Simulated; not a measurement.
Geometry relaxation of Th2HN3 (part 2 of 2)

Th2HN3 (P3m1, 6 atoms in the cell); DFT PBE, scalar-relativistic, plane waves, PAW, no spin polarisation; cutoff 420 eV, 6×6×4 k-mesh, Gaussian smearing of 0.05 eV. The structure derives from a Materials Project entry.

Geometry of the input (Å; fractional positions):
```
4.1420  0.0000  0.0000
-2.0710  3.5871  0.0000
0.0000  0.0000  6.3466
H  0.0000  0.0000  0.8493
N  0.6667  0.3333  0.6492
N  0.3333  0.6667  0.3547
N  0.0000  0.0000  0.0173
Th 0.6667  0.3333  0.2504
Th 0.3333  0.6667  0.7291
```

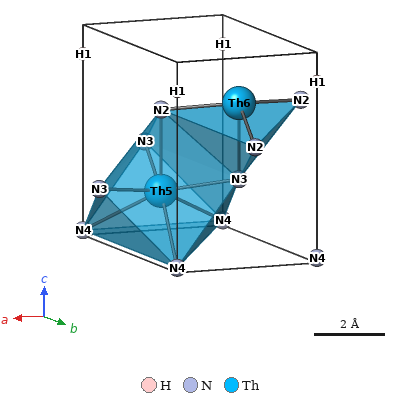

**Figure 1.** The geometry at step 3 of the log (polyhedral view of the cell of the calculation, seen at an oblique angle; polyhedra are completed across the faces of the cell; atoms are numbered from 1 in the order of the input).

### Output, continued
```
SCF iter   1: F=—  HF=-27642.755153 eV  |F-HF|=—  |Δ(HF+E_count)|=         —  Δρ=8.49e-3  dr2=5.55e-2  ethr=1.33e-4  ⟨swp⟩=1.5  Hψ=4698  notcnv=0
preconditioner: auto → Resta (q_TF=auto, 2.365 Å⁻¹)  ε∞=4.9  [insulator: Δε(μ)=1.185 eV  Ē_g=11.665 eV  σ=0.050 eV  W_gap=1.00  n_scr=22 (ndim 8)  ℏωp=22.9 eV  f_vac=0.000  D(μ)=0.00/eV (n_scr^D=0)  ε∞_Penn≈4.9]
SCF iter   2: F=—  HF=-27642.743127 eV  |F-HF|=—  |Δ(HF+E_count)|=   1.20e-2  Δρ=4.33e-3  dr2=1.30e-2  ethr=1.33e-4  ⟨swp⟩=3.8  Hψ=1082  notcnv=0  defer=2
SCF iter   3: F=—  HF=-27642.740660 eV  |F-HF|=—  |Δ(HF+E_count)|=   2.47e-3  Δρ=2.12e-3  dr2=4.77e-3  ethr=3.24e-5  ⟨swp⟩=2.3  Hψ=1060  notcnv=0  defer=2
SCF iter   4: F=—  HF=-27642.739779 eV  |F-HF|=—  |Δ(HF+E_count)|=   8.81e-4  Δρ=3.97e-4  dr2=1.36e-4  ethr=1.19e-5  ⟨swp⟩=2.0  Hψ=913  notcnv=0  defer=2
SCF iter   5: F=—  HF=-27642.739730 eV  |F-HF|=—  |Δ(HF+E_count)|=   4.91e-5  Δρ=1.35e-4  dr2=1.63e-5  ethr=3.40e-7  ⟨swp⟩=2.1  Hψ=855  notcnv=0  defer=2
SCF iter   6: F=—  HF=-27642.739734 eV  |F-HF|=—  |Δ(HF+E_count)|=   4.20e-6  Δρ=1.01e-4  dr2=1.19e-5  ethr=4.08e-8  ⟨swp⟩=2.0  Hψ=905  notcnv=0  defer=2
SCF iter   7: F=-27642.739732 eV  HF=-27642.739732 eV  |F-HF|=8.52e-8  |Δ(HF+E_count)|=   1.89e-6  Δρ=1.94e-5  dr2=3.64e-7  ethr=1.50e-9  ⟨swp⟩=9.2  Hψ=3568  notcnv=0
SCF 6 converged in 7 iterations: F = -27642.739732 eV  dr2 = 3.64e-7
relax step   6: F+E_penalty+E_count = -27642.73973208 eV  Δ(F+E_penalty+E_count) = -1.661e-2 eV  max|allowed force component| = 2.281e-1 eV/Å  Δτ_max = 0.0724 Å  P = -5.676 GPa  Ω = 94.296 Å³  energy of the carried Pulay correction = +1.199e-14 eV  fix = [volume]  reactions: volume -5.676 GPa  (7 SCF iters, dr2 threshold 6.00e-7 eV, accepted)
Basis set: ecut = 420 eV, 1835 PW (Γ), exchange–correlation on 60×60×90 points (8 copies of the dense FFT grid, shifted against one another)
iter 1 solved again at ethr=8.52e-5 eV; its pass at ethr=3.10e-3 eV (dr2=3.41e-2 eV) is discarded
SCF iter   1: F=—  HF=-27642.749104 eV  |F-HF|=—  |Δ(HF+E_count)|=         —  Δρ=5.65e-3  dr2=2.96e-2  ethr=8.52e-5  ⟨swp⟩=2.0  Hψ=3982  notcnv=0
preconditioner: auto → Resta (q_TF=auto, 2.365 Å⁻¹)  ε∞=4.9  [insulator: Δε(μ)=1.182 eV  Ē_g=11.684 eV  σ=0.050 eV  W_gap=1.00  n_scr=22 (ndim 8)  ℏωp=22.9 eV  f_vac=0.000  D(μ)=0.00/eV (n_scr^D=0)  ε∞_Penn≈4.9]
SCF iter   2: F=—  HF=-27642.744090 eV  |F-HF|=—  |Δ(HF+E_count)|=   5.01e-3  Δρ=2.77e-3  dr2=4.38e-3  ethr=7.40e-5  ⟨swp⟩=2.9  Hψ=1007  notcnv=0
SCF iter   3: F=—  HF=-27642.743419 eV  |F-HF|=—  |Δ(HF+E_count)|=   6.70e-4  Δρ=1.10e-3  dr2=1.04e-3  ethr=1.10e-5  ⟨swp⟩=2.0  Hψ=1016  notcnv=0
SCF iter   4: F=—  HF=-27642.743245 eV  |F-HF|=—  |Δ(HF+E_count)|=   1.75e-4  Δρ=2.18e-4  dr2=2.86e-5  ethr=2.61e-6  ⟨swp⟩=2.0  Hψ=919  notcnv=0
SCF iter   5: F=—  HF=-27642.743231 eV  |F-HF|=—  |Δ(HF+E_count)|=   1.30e-5  Δρ=6.26e-5  dr2=3.34e-6  ethr=7.15e-8  ⟨swp⟩=2.9  Hψ=1099  notcnv=0
SCF iter   6: F=—  HF=-27642.743232 eV  |F-HF|=—  |Δ(HF+E_count)|=   9.91e-7  Δρ=4.95e-5  dr2=2.72e-6  ethr=1.50e-9  ⟨swp⟩=11.7  Hψ=3594  notcnv=0
SCF iter   7: F=-27642.743232 eV  HF=-27642.743232 eV  |F-HF|=1.27e-8  |Δ(HF+E_count)|=   4.10e-7  Δρ=8.95e-6  dr2=8.63e-8  ethr=1.50e-9  ⟨swp⟩=3.4  Hψ=2432  notcnv=0
SCF 7 converged in 7 iterations: F = -27642.743232 eV  dr2 = 8.63e-8
relax step   7: F+E_penalty+E_count = -27642.74323208 eV  Δ(F+E_penalty+E_count) = -3.500e-3 eV  max|allowed force component| = 3.039e-1 eV/Å  Δτ_max = 0.0441 Å  P = -4.858 GPa  Ω = 94.296 Å³  energy of the carried Pulay correction = +1.774e-14 eV  fix = [volume]  reactions: volume -4.858 GPa  (7 SCF iters, dr2 threshold 6.00e-7 eV, accepted)
iter 1 solved again at ethr=3.08e-5 eV; its pass at ethr=3.10e-3 eV (dr2=1.23e-2 eV) is discarded
SCF iter   1: F=—  HF=-27642.748106 eV  |F-HF|=—  |Δ(HF+E_count)|=         —  Δρ=3.75e-3  dr2=9.96e-3  ethr=3.08e-5  ⟨swp⟩=2.0  Hψ=4183  notcnv=0
preconditioner: auto → Resta (q_TF=auto, 2.365 Å⁻¹)  ε∞=4.9  [insulator: Δε(μ)=1.151 eV  Ē_g=11.652 eV  σ=0.050 eV  W_gap=1.00  n_scr=22 (ndim 8)  ℏωp=22.9 eV  f_vac=0.000  D(μ)=0.00/eV (n_scr^D=0)  ε∞_Penn≈4.9]
SCF iter   2: F=—  HF=-27642.746392 eV  |F-HF|=—  |Δ(HF+E_count)|=   1.71e-3  Δρ=1.82e-3  dr2=1.66e-3  ethr=2.49e-5  ⟨swp⟩=2.0  Hψ=911  notcnv=0
SCF iter   3: F=—  HF=-27642.746098 eV  |F-HF|=—  |Δ(HF+E_count)|=   2.94e-4  Δρ=7.76e-4  dr2=3.90e-4  ethr=4.16e-6  ⟨swp⟩=2.0  Hψ=836  notcnv=0
SCF iter   4: F=—  HF=-27642.745992 eV  |F-HF|=—  |Δ(HF+E_count)|=   1.06e-4  Δρ=1.01e-4  dr2=7.86e-6  ethr=9.75e-7  ⟨swp⟩=2.0  Hψ=890  notcnv=0
SCF iter   5: F=—  HF=-27642.745993 eV  |F-HF|=—  |Δ(HF+E_count)|=   1.10e-6  Δρ=3.44e-5  dr2=1.28e-6  ethr=1.96e-8  ⟨swp⟩=2.8  Hψ=1090  notcnv=0
SCF iter   6: F=—  HF=-27642.745993 eV  |F-HF|=—  |Δ(HF+E_count)|=   1.89e-7  Δρ=2.78e-5  dr2=8.62e-7  ethr=1.50e-9  ⟨swp⟩=10.8  Hψ=3280  notcnv=0
SCF iter   7: F=-27642.745993 eV  HF=-27642.745993 eV  |F-HF|=4.06e-9  |Δ(HF+E_count)|=   1.43e-7  Δρ=5.65e-6  dr2=3.21e-8  ethr=1.50e-9  ⟨swp⟩=5.2  Hψ=2064  notcnv=0
SCF 8 converged in 7 iterations: F = -27642.745993 eV  dr2 = 3.21e-8
relax step   8: F+E_penalty+E_count = -27642.74599277 eV  Δ(F+E_penalty+E_count) = -2.761e-3 eV  max|allowed force component| = 8.291e-2 eV/Å  Δτ_max = 0.0262 Å  P = -5.500 GPa  Ω = 94.296 Å³  energy of the carried Pulay correction = +1.243e-14 eV  fix = [volume]  reactions: volume -5.500 GPa  (7 SCF iters, dr2 threshold 6.00e-7 eV, accepted)
iter 1 solved again at ethr=7.01e-7 eV; its pass at ethr=3.10e-3 eV (dr2=2.81e-4 eV) is discarded
SCF iter   1: F=—  HF=-27642.746506 eV  |F-HF|=—  |Δ(HF+E_count)|=         —  Δρ=5.43e-4  dr2=3.27e-4  ethr=7.01e-7  ⟨swp⟩=2.2  Hψ=4061  notcnv=0
preconditioner: auto → Resta (q_TF=auto, 2.365 Å⁻¹)  ε∞=4.9  [insulator: Δε(μ)=1.168 eV  Ē_g=11.662 eV  σ=0.050 eV  W_gap=1.00  n_scr=22 (ndim 8)  ℏωp=22.9 eV  f_vac=0.000  D(μ)=0.00/eV (n_scr^D=0)  ε∞_Penn≈4.9]
SCF iter   2: F=—  HF=-27642.746403 eV  |F-HF|=—  |Δ(HF+E_count)|=   1.03e-4  Δρ=2.45e-4  dr2=5.66e-5  ethr=7.01e-7  ⟨swp⟩=2.0  Hψ=861  notcnv=0
SCF iter   3: F=—  HF=-27642.746392 eV  |F-HF|=—  |Δ(HF+E_count)|=   1.15e-5  Δρ=1.28e-4  dr2=1.51e-5  ethr=1.42e-7  ⟨swp⟩=2.0  Hψ=881  notcnv=0
SCF iter   4: F=—  HF=-27642.746389 eV  |F-HF|=—  |Δ(HF+E_count)|=   2.44e-6  Δρ=3.15e-5  dr2=6.96e-7  ethr=3.77e-8  ⟨swp⟩=2.0  Hψ=866  notcnv=0
SCF iter   5: F=-27642.746389 eV  HF=-27642.746389 eV  |F-HF|=8.54e-9  |Δ(HF+E_count)|=   1.26e-7  Δρ=5.73e-6  dr2=3.55e-8  ethr=1.07e-9  ⟨swp⟩=8.2  Hψ=2987  notcnv=0
SCF 9 converged in 5 iterations: F = -27642.746389 eV  dr2 = 3.55e-8
relax step   9: F+E_penalty+E_count = -27642.74638925 eV  Δ(F+E_penalty+E_count) = -3.965e-4 eV  max|allowed force component| = 2.659e-2 eV/Å  Δτ_max = 0.0032 Å  P = -5.453 GPa  Ω = 94.296 Å³  energy of the carried Pulay correction = +1.032e-14 eV  fix = [volume]  reactions: volume -5.453 GPa  (5 SCF iters, dr2 threshold 4.30e-7 eV, accepted)
Initial wavefunctions: pseudopotential atomic-orbital guess (no wavefunctions were taken with the density)
iter 1 solved again at ethr=1.05e-7 eV; its pass at ethr=3.10e-3 eV (dr2=4.20e-5 eV) is discarded
SCF iter   1: F=—  HF=-27642.750710 eV  |F-HF|=—  |Δ(HF+E_count)|=         —  Δρ=3.06e-4  dr2=8.62e-6  ethr=1.05e-7  ⟨swp⟩=4.0  Hψ=5008  notcnv=0
preconditioner: auto → Resta (q_TF=auto, 2.365 Å⁻¹)  ε∞=4.9  [insulator: Δε(μ)=1.166 eV  Ē_g=11.662 eV  σ=0.050 eV  W_gap=1.00  n_scr=22 (ndim 8)  ℏωp=22.9 eV  f_vac=0.000  D(μ)=0.00/eV (n_scr^D=0)  ε∞_Penn≈4.9]
SCF iter   2: F=—  HF=-27642.750778 eV  |F-HF|=—  |Δ(HF+E_count)|=   6.84e-5  Δρ=1.60e-4  dr2=2.38e-6  ethr=2.16e-8  ⟨swp⟩=2.0  Hψ=867  notcnv=0
SCF iter   3: F=—  HF=-27642.750812 eV  |F-HF|=—  |Δ(HF+E_count)|=   3.44e-5  Δρ=4.29e-5  dr2=1.09e-6  ethr=5.96e-9  ⟨swp⟩=2.0  Hψ=1045  notcnv=0
SCF iter   4: F=—  HF=-27642.750813 eV  |F-HF|=—  |Δ(HF+E_count)|=   8.37e-7  Δρ=3.39e-6  dr2=4.12e-9  ethr=2.72e-9  ⟨swp⟩=2.0  Hψ=888  notcnv=0
SCF iter   5: F=-27642.750813 eV  HF=-27642.750813 eV  |F-HF|=1.16e-9  |Δ(HF+E_count)|=   1.30e-8  Δρ=1.32e-6  dr2=1.84e-9  ethr=9.60e-12  ⟨swp⟩=8.3  Hψ=2908  notcnv=0
SCF 10 converged in 5 iterations: F = -27642.750813 eV  dr2 = 1.84e-9
relax step  10: F+E_penalty+E_count = -27642.75081333 eV  Δ(F+E_penalty+E_count) = -4.424e-3 eV  max|allowed force component| = 2.050e-2 eV/Å  Δτ_max = 0.0000 Å  P = -5.377 GPa  Ω = 94.296 Å³  fix = [volume]  reactions: volume -5.377 GPa  stress off target by 2.22e-1 GPa on what of the cell is left free  SCF on the basis re-selected at this cell (its energy is not comparable with the rows above)  (5 SCF iters)
basis re-selected at this cell: Δ(F+E_penalty+E_count) = -4.424e-3 eV, ΔP = +0.076 GPa vs the last step (what re-selecting the basis moved, of the pressure what is left beyond the Pulay correction that the steps carried, after the strain that the cell walked since its last selection, with what the two solves' SCF thresholds leave and, on support functions, any second-order correction that the steps lacked; it is no measure of the basis error at this ecutwfc). This SCF's stress stands 2.22e-1 GPa from its target on what of the cell is left free (relax.cell.stress_tol is 4.00e-1 GPa) and its largest allowed force component is 2.05e-2 eV/Å (relax.f_tol is 4.00e-2 eV/Å): within both
SCF converged after 5 iterations
Free energy (F): -27642.750813 eV
Harris-Foulkes:  -27642.750813 eV  (|F-HF|=1.16e-9)
Internal energy: -27642.750813 eV  (E = F + TS)
E sigma→0 (E₀):  -27642.750813 eV
Fermi energy:    11.923030 eV
--- Per-component energies (eV) ---
  E_band       = -1.862650
  E_kinetic    = 854.360919
  E_local      = -1398.023464  (includes V_loc(G=0)·N_el)
  E_nonlocal   = 456.373343
  E_hartree    = 415.864917
  E_xc         = -967.529088
  E_vxc        = -596.195059  (∫ρ·V_xc dr)
  E_paw        = -24478.830686  (= ΣΔE_a)
  E_vpaw       = -150.107296  (= ΣTr[D̂ρ^β])
  E_aug_tail   = -0.001058  (compensation charges beyond the density's cutoff)
  E_ewald      = -2524.965698
  E_smearing   = -0.000000  (= −TS)
  E_closure    = -0.000000  (closes the sum)
  Σ components = -27642.750813   (vs F -27642.750813, Δ=0.00e0)
--- Forces (eV/Å), atoms counted from 1 ---
  atom   1  H     -0.00000000     0.00000000    -0.01910010
  atom   2  N     -0.00000000     0.00000000    -0.00290121
  atom   3  N      0.00000000     0.00000000     0.01495154
  atom   4  N     -0.00000000     0.00000000     0.02049806
  atom   5  Th     0.00000000     0.00000000     0.00186446
  atom   6  Th    -0.00000000     0.00000000    -0.01530215
  max |Σ_I F_I| component: 1.06e-5 eV/Å
--- Stress (GPa, compression-positive) ---
       -5.488262       0.000000       0.000000
        0.000000      -5.488262       0.000000
        0.000000       0.000000      -5.155240
  P = ⅓ Tr σ = -5.3773 GPa (-53.773 kbar)
--- Band table (eV; the first three rows and the last of 24) ---
  k-point 0: bands = ["-26.6087", "-26.4604", "-6.0383", "-4.5424", "-4.5424", "-4.2962", "-4.1585", "-4.1585", "-2.6905", "-1.1252", "0.3205", "6.2038", "8.5029", "8.5029", "8.6794", "8.6794", "9.3429", "10.4759", "10.5735", "10.5735", "12.5048", "14.3565", "14.4943", "14.4943", "14.9808", "15.1684"]
  k-point 1: bands = ["-26.6063", "-26.4629", "-5.9286", "-4.5960", "-4.5384", "-4.5384", "-4.1628", "-4.1628", "-2.4104", "-1.1225", "0.2101", "6.3029", "8.3743", "8.3743", "8.7745", "8.7745", "9.3214", "10.1847", "10.6511", "10.6511", "12.6834", "14.4103", "14.5808", "14.5808", "14.7682", "15.1245"]
  k-point 2: bands = ["-26.6039", "-26.4654", "-5.7744", "-4.8961", "-4.5342", "-4.5342", "-4.1672", "-4.1672", "-2.1603", "-1.1215", "0.0877", "6.4129", "8.2938", "8.2938", "8.8212", "8.8212", "9.2982", "9.9077", "10.7322", "10.7322", "12.8818", "14.2422", "14.6845", "14.6845", "14.8304", "15.0547"]
  k-point 23: bands = ["-26.5440", "-26.4244", "-6.1942", "-5.9666", "-5.2456", "-5.0850", "-4.4752", "-4.3957", "-2.1335", "0.9619", "0.9668", "6.5765", "8.0312", "8.5918", "9.2299", "9.6595", "10.0466", "10.7787", "10.8026", "11.2919", "13.3588", "14.2453", "14.6808", "14.7331", "14.9942", "15.1323"]
--- Relaxed structure (9 steps of the walk, 8 accepted, 1 SCFs on fresh bases) ---
  F+E_penalty+E_count = -27642.75081333 eV   max|allowed force component| = 2.050e-2 eV/Å   (the final SCF, on the basis selected at the relaxed cell)
  cell:  # Å, volume = 94.2958 Å³
    - [4.0407294330607595, 1.126351984887007e-31, 1.4848658388728124e-17]
    - [-2.0203647165303797, 3.499374338850171, -7.42432919436364e-18]
    - [2.275165426350596e-17, 7.476633586207149e-31, 6.66871855619436]
  atoms:
    - { symbol: H, position: [8.019598544306396e-18, 9.002974302259251e-32, 0.8858933122909144] }
    - { symbol: N, position: [0.6666666666666666, 0.3333333333333333, 0.6343722040456788] }
    - { symbol: N, position: [0.3333333333333333, 0.6666666666666666, 0.3545220696537137] }
    - { symbol: N, position: [5.250300639858086e-18, 1.7878216844710078e-31, 0.0412869021682811] }
    - { symbol: Th, position: [0.6666666666666666, 0.3333333333333333, 0.24154401273192444] }
    - { symbol: Th, position: [0.3333333333333333, 0.6666666666666666, 0.6923914991094876] }
```

### Trajectory as extended XYZ (Å, eV, eV/Å), 10 frames, from step=1 to step=10
```
6
Lattice="4.1420 0.0000 0.0000 -2.0710 3.5871 0.0000 0.0000 0.0000 6.3466" Properties=species:S:1:pos:R:3:forces:R:3 step=1 energy=-27642.57895 pressure_GPa=-12.24
H     0.0000    0.0000    5.3900    0.0000   0.0000   0.8732
N     2.0710    1.1957    4.1200    0.0000   0.0000   0.0399
N     0.0000    2.3914    2.2512    0.0000   0.0000   0.1415
N     0.0000    0.0000    0.1099    0.0000   0.0000  -0.7479
Th    2.0710    1.1957    1.5890    0.0000   0.0000   0.7912
Th    0.0000    2.3914    4.6275    0.0000   0.0000  -1.0979
6
Lattice="4.1005 0.0000 0.0000 -2.0502 3.5511 0.0000 0.0000 0.0000 6.4759" Properties=species:S:1:pos:R:3:forces:R:3 step=2 energy=-27642.24791 pressure_GPa=-3.96 accepted=F
H     0.0000    0.0000    5.5570    0.0000   0.0000   0.4622
N     2.0502    1.1837    4.2001    0.0000   0.0000  -1.1618
N     0.0000    2.3674    2.2634    0.0000   0.0000   0.9518
N     0.0000    0.0000    0.1318    0.0000   0.0000   0.1730
Th    2.0502    1.1837    1.7808    0.0000   0.0000  -3.5150
Th    0.0000    2.3674    4.5231    0.0000   0.0000   3.0899
6
Lattice="4.1033 0.0000 0.0000 -2.0516 3.5535 0.0000 0.0000 0.0000 6.4669" Properties=species:S:1:pos:R:3:forces:R:3 step=3 energy=-27642.68477 pressure_GPa=-9.34
H     0.0000    0.0000    5.5738    0.0000   0.0000   0.2442
N     2.0516    1.1845    4.1412    0.0000   0.0000   0.0837
N     0.0000    2.3690    2.2902    0.0000   0.0000   0.3854
N     0.0000    0.0000    0.1521    0.0000   0.0000  -0.1612
Th    2.0516    1.1845    1.6454    0.0000   0.0000  -0.1298
Th    0.0000    2.3690    4.6282    0.0000   0.0000  -0.4223
6
Lattice="4.0677 0.0000 0.0000 -2.0339 3.5228 0.0000 0.0000 0.0000 6.5805" Properties=species:S:1:pos:R:3:forces:R:3 step=4 energy=-27642.71050 pressure_GPa=-7.31
H     0.0000    0.0000    5.7310    0.0000   0.0000  -0.1484
N     2.0339    1.1743    4.1676    0.0000   0.0000   0.2178
N     0.0000    2.3485    2.3449    0.0000   0.0000   0.2750
N     0.0000    0.0000    0.1841    0.0000   0.0000   0.2767
Th    2.0339    1.1743    1.6764    0.0000   0.0000  -0.4780
Th    0.0000    2.3485    4.6504    0.0000   0.0000  -0.1435
6
Lattice="4.0569 0.0000 0.0000 -2.0285 3.5134 0.0000 0.0000 0.0000 6.6156" Properties=species:S:1:pos:R:3:forces:R:3 step=5 energy=-27642.72312 pressure_GPa=-6.69
H     0.0000    0.0000    5.8013    0.0000   0.0000  -0.1233
N     2.0285    1.1711    4.1720    0.0000   0.0000   0.3005
N     0.0000    2.3423    2.3538    0.0000   0.0000   0.2635
N     0.0000    0.0000    0.2201    0.0000   0.0000   0.1605
Th    2.0285    1.1711    1.6630    0.0000   0.0000  -0.3799
Th    0.0000    2.3423    4.6443    0.0000   0.0000  -0.2214
6
Lattice="4.0386 0.0000 0.0000 -2.0193 3.4975 0.0000 0.0000 0.0000 6.6758" Properties=species:S:1:pos:R:3:forces:R:3 step=6 energy=-27642.73973 pressure_GPa=-5.68
H     0.0000    0.0000    5.8945    0.0000   0.0000   0.0891
N     2.0193    1.1658    4.2751    0.0000   0.0000  -0.2281
N     0.0000    2.3317    2.3702    0.0000   0.0000  -0.1255
N     0.0000    0.0000    0.2571    0.0000   0.0000   0.0732
Th    2.0193    1.1658    1.6019    0.0000   0.0000   0.0600
Th    0.0000    2.3317    4.6274    0.0000   0.0000   0.1315
6
Lattice="4.0337 0.0000 0.0000 -2.0168 3.4932 0.0000 0.0000 0.0000 6.6921" Properties=species:S:1:pos:R:3:forces:R:3 step=7 energy=-27642.74323 pressure_GPa=-4.86
H     0.0000    0.0000    5.9555    0.0000   0.0000  -0.3039
N     2.0168    1.1644    4.2488    0.0000   0.0000  -0.0434
N     0.0000    2.3288    2.3589    0.0000   0.0000   0.1424
N     0.0000    0.0000    0.2924    0.0000   0.0000   0.2202
Th    2.0168    1.1644    1.6015    0.0000   0.0000   0.0179
Th    0.0000    2.3288    4.6156    0.0000   0.0000  -0.0332
6
Lattice="4.0383 0.0000 0.0000 -2.0191 3.4972 0.0000 0.0000 0.0000 6.6769" Properties=species:S:1:pos:R:3:forces:R:3 step=8 energy=-27642.74599 pressure_GPa=-5.50
H     0.0000    0.0000    5.9143    0.0000   0.0000  -0.0766
N     2.0191    1.1657    4.2384    0.0000   0.0000  -0.0048
N     0.0000    2.3315    2.3659    0.0000   0.0000   0.0455
N     0.0000    0.0000    0.2723    0.0000   0.0000   0.0829
Th    2.0191    1.1657    1.6124    0.0000   0.0000   0.0180
Th    0.0000    2.3315    4.6259    0.0000   0.0000  -0.0650
6
Lattice="4.0407 0.0000 0.0000 -2.0204 3.4994 0.0000 0.0000 0.0000 6.6687" Properties=species:S:1:pos:R:3:forces:R:3 step=9 energy=-27642.74639 pressure_GPa=-5.45
H     0.0000    0.0000    5.9078    0.0000   0.0000  -0.0256
N     2.0204    1.1665    4.2305    0.0000   0.0000  -0.0034
N     0.0000    2.3329    2.3642    0.0000   0.0000   0.0125
N     0.0000    0.0000    0.2753    0.0000   0.0000   0.0266
Th    2.0204    1.1665    1.6108    0.0000   0.0000   0.0027
Th    0.0000    2.3329    4.6174    0.0000   0.0000  -0.0128
6
Lattice="4.0407 0.0000 0.0000 -2.0204 3.4994 0.0000 0.0000 0.0000 6.6687" Properties=species:S:1:pos:R:3:forces:R:3 step=10 energy=-27642.75081 pressure_GPa=-5.38
H     0.0000    0.0000    5.9078    0.0000   0.0000  -0.0191
N     2.0204    1.1665    4.2305    0.0000   0.0000  -0.0029
N     0.0000    2.3329    2.3642    0.0000   0.0000   0.0150
N     0.0000    0.0000    0.2753    0.0000   0.0000   0.0205
Th    2.0204    1.1665    1.6108    0.0000   0.0000   0.0019
Th    0.0000    2.3329    4.6174    0.0000   0.0000  -0.0153
```

### Results in brief

- outcome: converged
- space group (tolerance 0.01 Å): P3m1 (156)
- electrons treated: 40
- free energy: −27642.7508 eV
- Fermi energy: 11.923 eV
- gap on the k-point mesh: 1.17 eV
- pressure: −5.38 GPa
- final volume: 94.30 Å³
- largest force (length of the vector) at the end: 0.020 eV/Å
- final cell: a = 4.041 Å, b = 4.041 Å, c = 6.669 Å, α = 90.00°, β = 90.00°, γ = 120.00°
- hardware: 8 threads of Arm Neoverse V1, 24 GiB of memory available, shared host
- wall time: 12 s (CPU time 86 s)
- peak memory: 0.51 GiB

### Remarks

Spin–orbit coupling is left out, which matters for Th. The cell is under a tension of 5.4 GPa at this level, so it is not at its volume of zero pressure.
